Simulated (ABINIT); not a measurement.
## Run report: BN, single-point calculation

The run: single-point calculation of BN (P6₃/mmc, 4 atoms in the cell). Method and program: Kohn-Sham DFT of a periodic cell, PBE, PseudoDojo NC SR PBE v0.4.1 standard, no spin polarisation (ABINIT 10.8.3).

The structure derives from an entry of the Crystallography Open Database.

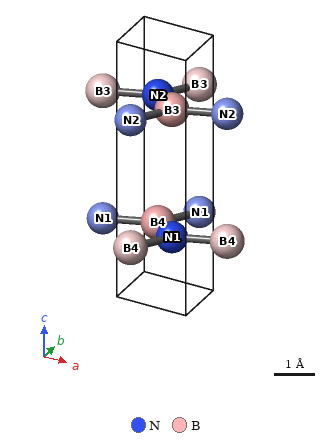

The input geometry (ball-and-stick view of the cell of the calculation, seen slightly off an axis; neighbours outside the cell are drawn fainter; atoms are numbered from 1 in the order of the input). An atom can appear more than once, as a periodic image. Near neighbours in the periodic cell (some may lie outside the picture): N has 3 B at 1.44 Å; B has 3 N at 1.44 Å.

Summary:

| quantity | value |
| --- | --- |
| outcome | converged |
| space group (tolerance 0.01 Å) | P6₃/mmc (194) |
| electrons treated | 16 |
| free energy | −729.6503 eV |
| Fermi energy | 4.854 eV |
| gap on the k-point mesh | 4.46 eV |
| pressure | 3.84 GPa |
| largest force (length of the vector) | under 0.001 eV/Å |
| hardware | 4 threads of Arm Neoverse V1, 24 GiB of memory available, shared host |
| wall time | 7 s (CPU time 28 s) |
| peak memory | 0.28 GiB |

Input:
```
# Pseudopotentials
pp_dirpath "./"
pseudos "N.upf, B.upf"

# Structure
acell 3*1.0 Angstrom
rprim
     2.4982400000     0.0000000000     0.0000000000
    -1.2491200000     2.1635393048     0.0000000000
     0.0000000000     0.0000000000     6.6357000000
ntypat 2
znucl 7 5
natom 4
typat 1 1 2 2
xred
     0.6666666667     0.3333333333     0.2500000000
     0.3333333333     0.6666666667     0.7500000000
     0.6666666667     0.3333333333     0.7500000000
     0.3333333333     0.6666666667     0.2500000000

# Plane-wave basis
ecut 35.0

# k points
kptopt 1
ngkpt 9 9 3
nshiftk 1
shiftk 0.0 0.0 0.0

# Exchange and correlation
ixc 11

# Bands and occupations
nband 12
occopt 3
tsmear 0.05 eV

# SCF cycle
nstep 100
tolvrs 1.0e-10

# Output
iomode 3
prtwf 0
prtden 0
prteig 0
prtebands 0
enunit 1
```

Command:
```bash
mpirun --bind-to none -np 4 abinit run.abi > log 2>&1
```

What the program printed:
```
.Version 10.8.3 of ABINIT
 Symmetries : space group P6_3/m m c (#194); Bravais hP (primitive hexag.)
================================================================================
 Values of the parameters that define the memory need of the present run
     intxc =       0    ionmov =       0      iscf =       7    lmnmax =       4
     lnmax =       4     mgfft =      72  mpssoang =       2    mqgrid =    3340
     natom =       4  nloc_mem =       1    nspden =       1   nspinor =       1
    nsppol =       1      nsym =      24    n1xccc =    2501    ntypat =       2
    occopt =       3   xclevel =       2
       mpw =        2407          nfft =       52488          nkpt =          24
================================================================================
================================================================================

--------------------------------------------------------------------------------
------------- Echo of variables that govern the present computation ------------
--------------------------------------------------------------------------------
 -outvars: echo values of preprocessed input variables --------
            acell      1.8897261259E+00  1.8897261259E+00  1.8897261259E+00 Bohr
              amu      1.40067400E+01  1.08110000E+01
             ecut      3.50000000E+01 Hartree
           enunit           1
              ixc          11
         kptrlatt        9    0    0      0    9    0      0    0    3
          kptrlen      3.76189670E+01
            natom           4
            nband          12
            ngfft          27      27      72
             nkpt          24
            nstep         100
             nsym          24
           ntypat           2
           occopt           3
           prtden           0
        prtebands           0
           prteig           0
            prtwf           0
            rprim      2.4982400000E+00  0.0000000000E+00  0.0000000000E+00
                      -1.2491200000E+00  2.1635393048E+00  0.0000000000E+00
                       0.0000000000E+00  0.0000000000E+00  6.6357000000E+00
          spgroup         194
           tolvrs      1.00000000E-10
           tsmear      1.83746611E-03 Hartree
            typat      1  1  2  2
           xangst      1.2491200000E+00  7.2117976827E-01  1.6589250000E+00
                      -1.0976442755E-16  1.4423595365E+00  4.9767750000E+00
                       1.2491200000E+00  7.2117976827E-01  4.9767750000E+00
                      -1.0976442755E-16  1.4423595365E+00  1.6589250000E+00
            xcart      2.3604946984E+00  1.3628322496E+00  3.1349139134E+00
                      -2.0742470645E-16  2.7256644991E+00  9.4047417403E+00
                       2.3604946984E+00  1.3628322496E+00  9.4047417403E+00
                      -2.0742470645E-16  2.7256644991E+00  3.1349139134E+00
             xred      6.6666666667E-01  3.3333333333E-01  2.5000000000E-01
                       3.3333333333E-01  6.6666666667E-01  7.5000000000E-01
                       6.6666666667E-01  3.3333333333E-01  7.5000000000E-01
                       3.3333333333E-01  6.6666666667E-01  2.5000000000E-01
            znucl        7.00000    5.00000

================================================================================

 chkinp: Checking input parameters for consistency.

================================================================================
== DATASET  1 ==================================================================

--- !DatasetInfo
iteration_state: {dtset: 1, }
dimensions: {natom: 4, nkpt: 24, mband: 12, nsppol: 1, nspinor: 1, nspden: 1, mpw: 2407, }
cutoff_energies: {ecut:  35.0, pawecutdg:  -1.0, }
electrons: {nelect:   1.60000000E+01, charge:   0.00000000E+00, occopt:   3.00000000E+00, tsmear:   1.83746611E-03, }
meta: {optdriver: 0, ionmov: 0, optcell: 0, iscf: 7, paral_kgb: 0, }
...

 Exchange-correlation functional for the present dataset will be:
  GGA: Perdew-Burke-Ernzerhof functional - ixc=11
  J.P.Perdew, K.Burke, M.Ernzerhof, PRL 77, 3865 (1996)

 Real(R)+Recip(G) space primitive vectors, cartesian coordinates (Bohr,Bohr^-1):
 R(1)=  4.7209894  0.0000000  0.0000000  G(1)=  0.2118200  0.1222943  0.0000000
 R(2)= -2.3604947  4.0884967  0.0000000  G(2)=  0.0000000  0.2445887  0.0000000
 R(3)=  0.0000000  0.0000000 12.5396557  G(3)=  0.0000000  0.0000000  0.0797470
 Unit cell volume ucvol=  2.4203730E+02 bohr^3
 Angles (23,13,12)=  9.00000000E+01  9.00000000E+01  1.20000000E+02 degrees

 getcut: wavevector=  0.0000  0.0000  0.0000  ngfft=  27  27  72
         ecut(hartree)=     35.000   => boxcut(ratio)=   2.06999

--- Pseudopotential description ------------------------------------------------
- pspini: atom type   1  psp file is ./N.upf
12 -101130 1 -1 1058                          pspcod,pspxc,lmax,lloc,mmax
     nproj     2     2

- pspini: atom type   2  psp file is ./B.upf
12 -101130 1 -1 1534                          pspcod,pspxc,lmax,lloc,mmax
     nproj     2     2

   2.75143196E+02                                ecore*ucvol(ha*bohr**3)
--------------------------------------------------------------------------------

================================================================================

--- !BeginCycle
iteration_state: {dtset: 1, }
solver: {iscf: 7, nstep: 100, nline: 4, wfoptalg: 0, }
tolerances: {tolvrs: 1.00E-10, }
...

     iter   Etot(hartree)      deltaE(h)  residm     vres2
 ETOT  1  -26.650920135327    -2.665E+01 7.010E-02 5.963E+02
 ETOT  2  -26.721848911224    -7.093E-02 3.336E-02 2.251E+02
 ETOT  3  -26.811349194515    -8.950E-02 1.222E-02 1.254E+01
 ETOT  4  -26.814141660126    -2.792E-03 3.912E-03 2.628E-01
 ETOT  5  -26.814155357154    -1.370E-05 2.450E-03 5.985E-03
 ETOT  6  -26.814155650729    -2.936E-07 9.151E-04 3.999E-05
 ETOT  7  -26.814155655838    -5.110E-09 7.987E-04 1.216E-06
 ETOT  8  -26.814155656080    -2.417E-10 2.369E-04 1.973E-08
 ETOT  9  -26.814155656081    -4.476E-13 2.579E-04 2.102E-10
 ETOT 10  -26.814155656081    -1.066E-13 1.373E-04 1.925E-12

 At SCF step   10       vres2   =  1.93E-12 < tolvrs=  1.00E-10 =>converged.

 Cartesian components of stress tensor (hartree/bohr^3)
  sigma(1 1)= -1.59689715E-04  sigma(3 2)=  0.00000000E+00
  sigma(2 2)= -1.59689715E-04  sigma(3 1)=  0.00000000E+00
  sigma(3 3)= -7.22745039E-05  sigma(2 1)=  0.00000000E+00

--- !ResultsGS
iteration_state: {dtset: 1, }
comment   : Summary of ground state results
lattice_vectors:
- [  4.7209894,   0.0000000,   0.0000000, ]
- [ -2.3604947,   4.0884967,   0.0000000, ]
- [  0.0000000,   0.0000000,  12.5396557, ]
lattice_lengths: [   4.72099,    4.72099,   12.53966, ]
lattice_angles: [ 90.000,  90.000, 120.000, ] # degrees, (23, 13, 12)
lattice_volume:   2.4203730E+02
convergence: {deltae: -1.066E-13, res2:  1.925E-12, residm:  1.373E-04, diffor: null, }
etotal    :  -2.68141557E+01
entropy   :   0.00000000E+00
fermie    :   1.78369082E-01
cartesian_stress_tensor: # hartree/bohr^3
- [ -1.59689715E-04,   0.00000000E+00,   0.00000000E+00, ]
- [  0.00000000E+00,  -1.59689715E-04,   0.00000000E+00, ]
- [  0.00000000E+00,   0.00000000E+00,  -7.22745039E-05, ]
pressure_GPa:   3.8410E+00
xred      :
- [  6.6667E-01,   3.3333E-01,   2.5000E-01,  N]
- [  3.3333E-01,   6.6667E-01,   7.5000E-01,  N]
- [  6.6667E-01,   3.3333E-01,   7.5000E-01,  B]
- [  3.3333E-01,   6.6667E-01,   2.5000E-01,  B]
cartesian_forces: # hartree/bohr
- [ -2.28142450E-28,   3.95154315E-28,  -0.00000000E+00, ]
- [ -2.28142450E-28,   3.95154315E-28,  -0.00000000E+00, ]
- [  0.00000000E+00,  -5.26872421E-28,  -0.00000000E+00, ]
- [  4.56284901E-28,  -2.63436210E-28,  -0.00000000E+00, ]
force_length_stats: {min:   4.56284901E-28, max:   5.26872421E-28, mean:   4.91578661E-28, }
...

 Integrated electronic density in atomic spheres:
 ------------------------------------------------
 Atom  Sphere_radius  Integrated_density
    1        2.00000          5.78721550
    2        2.00000          5.78721550
    3        2.00000          3.54114626
    4        2.00000          3.54114626
================================================================================

 ----iterations are completed or convergence reached----

 Mean square residual over all n,k,spin=   11.169E-07; max=  13.734E-05
 reduced coordinates (array xred) for    4 atoms
       0.666666666667      0.333333333333      0.250000000000
       0.333333333333      0.666666666667      0.750000000000
       0.666666666667      0.333333333333      0.750000000000
       0.333333333333      0.666666666667      0.250000000000
 rms dE/dt=  2.0150E-27; max dE/dt=  2.1541E-27; dE/dt below (all hartree)
    1       0.000000000000     -0.000000000000      0.000000000000
    2       0.000000000000     -0.000000000000      0.000000000000
    3       0.000000000000      0.000000000000      0.000000000000
    4      -0.000000000000      0.000000000000      0.000000000000

 cartesian coordinates (angstrom) at end:
    1      1.24912000000000     0.72117976826667     1.65892500000000
    2     -0.00000000000000     1.44235953653333     4.97677500000000
    3      1.24912000000000     0.72117976826667     4.97677500000000
    4     -0.00000000000000     1.44235953653333     1.65892500000000

 cartesian forces (hartree/bohr) at end:
    1     -0.00000000000000     0.00000000000000    -0.00000000000000
    2     -0.00000000000000     0.00000000000000    -0.00000000000000
    3      0.00000000000000    -0.00000000000000    -0.00000000000000
    4      0.00000000000000    -0.00000000000000    -0.00000000000000
 frms,max,avg= 2.8454363E-28 5.2687242E-28   0.000E+00  0.000E+00  0.000E+00 h/b

 cartesian forces (eV/Angstrom) at end:
    1     -0.00000000000000     0.00000000000000    -0.00000000000000
    2     -0.00000000000000     0.00000000000000    -0.00000000000000
    3      0.00000000000000    -0.00000000000000    -0.00000000000000
    4      0.00000000000000    -0.00000000000000    -0.00000000000000
 frms,max,avg= 1.4631822E-26 2.7092869E-26   0.000E+00  0.000E+00  0.000E+00 e/A
 length scales=  1.889726125908  1.889726125908  1.889726125908 bohr
              =  1.000000000000  1.000000000000  1.000000000000 angstroms
 Fermi (or HOMO) energy (eV) =   4.85367   Average Vxc (eV)= -10.14446
 Eigenvalues (   eV  ) for nkpt=  24  k points:
 kpt#   1, nband= 12, wtk=  0.00412, kpt=  0.0000  0.0000  0.0000 (reduced coord)
 -14.97735  -14.68188   -3.39851   -1.27623    1.51183    1.51183    1.54845    1.54845
   8.14555   13.17817   14.54987   14.67205
 prteigrs : prtvol=0 or 1, do not print more k-points.

--- !EnergyTerms
iteration_state     : {dtset: 1, }
comment             : Components of total free energy in Hartree
kinetic             :  1.87673182959328E+01
hartree             :  8.20724014530131E+00
xc                  : -8.68347022520099E+00
Ewald energy        : -1.83721330618544E+01
psp_core            :  1.13678015780207E+00
local_psp           : -2.57249899671606E+01
non_local_psp       : -2.14490100090096E+00
internal            : -2.68141556560808E+01
'-kT*entropy'       :  1.25327081198538E-15
total_energy        : -2.68141556560808E+01
total_energy_eV     : -7.29650346417470E+02
band_energy         : -2.52151030172251E+00
...

 Cartesian components of stress tensor (hartree/bohr^3)
  sigma(1 1)= -1.59689715E-04  sigma(3 2)=  0.00000000E+00
  sigma(2 2)= -1.59689715E-04  sigma(3 1)=  0.00000000E+00
  sigma(3 3)= -7.22745039E-05  sigma(2 1)=  0.00000000E+00

-Cartesian components of stress tensor (GPa)         [Pressure=  3.8410E+00 GPa]
- sigma(1 1)= -4.69823363E+00  sigma(3 2)=  0.00000000E+00
- sigma(2 2)= -4.69823363E+00  sigma(3 1)=  0.00000000E+00
- sigma(3 3)= -2.12638932E+00  sigma(2 1)=  0.00000000E+00

== END DATASET(S) ==============================================================
================================================================================

 -outvars: echo values of variables after computation  --------
            acell      1.8897261259E+00  1.8897261259E+00  1.8897261259E+00 Bohr
           etotal     -2.6814155656E+01
            fcart     -2.2814245039E-28  3.9515431543E-28 -0.0000000000E+00
                      -2.2814245039E-28  3.9515431543E-28 -0.0000000000E+00
                       0.0000000000E+00 -5.2687242058E-28 -0.0000000000E+00
                       4.5628490079E-28 -2.6343621029E-28 -0.0000000000E+00
            rprim      2.4982400000E+00  0.0000000000E+00  0.0000000000E+00
                      -1.2491200000E+00  2.1635393048E+00  0.0000000000E+00
                       0.0000000000E+00  0.0000000000E+00  6.6357000000E+00
           strten     -1.5968971514E-04 -1.5968971534E-04 -7.2274503934E-05
                       0.0000000000E+00  0.0000000000E+00  0.0000000000E+00
           xangst      1.2491200000E+00  7.2117976827E-01  1.6589250000E+00
                      -1.0976442755E-16  1.4423595365E+00  4.9767750000E+00
                       1.2491200000E+00  7.2117976827E-01  4.9767750000E+00
                      -1.0976442755E-16  1.4423595365E+00  1.6589250000E+00
             xred      6.6666666667E-01  3.3333333333E-01  2.5000000000E-01
                       3.3333333333E-01  6.6666666667E-01  7.5000000000E-01
                       6.6666666667E-01  3.3333333333E-01  7.5000000000E-01
                       3.3333333333E-01  6.6666666667E-01  2.5000000000E-01
 Calculation completed.
```
